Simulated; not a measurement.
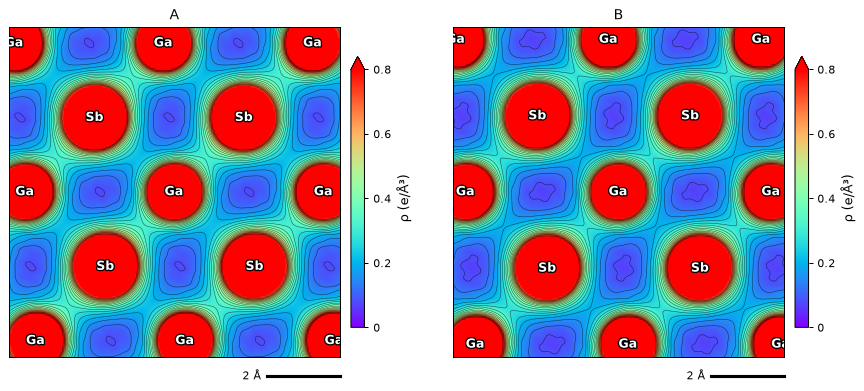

GaSb. The valence pseudo-density of two cells that differ in size and shape, on the (001) plane of each (indices in the axes of the calculation cell), at one length scale and on one colour scale; one has 22.7 and the other 24.0 Å³ an atom.

Space group Immm; a point of a scan over the structure, not its minimum; a structure from a database of computed crystals, not necessarily the ambient phase; PAW files of the earlier set (soft_1).

Theory: DFT PBE, scalar-relativistic, plane waves, PAW.

Which panel shows the smaller cell, and what does the compression change?

Answer. Panel A is the smaller cell, by 5 % in volume. From the larger cell to the smaller, Ga–Sb goes from 2.86 to 2.78 Å, and the density at its midpoint from 0.29 to 0.33 e/Å³; the pressure goes from 0.1 to 3.5 GPa.

Of two timed runs behind this (PBE single point; inputs of 2 atoms), the shorter needed 16 s of wall time and the longer 19 s, on 2 threads of Intel Xeon Platinum 8488C (Sapphire Rapids). The hosts were shared, and the program was a development build.
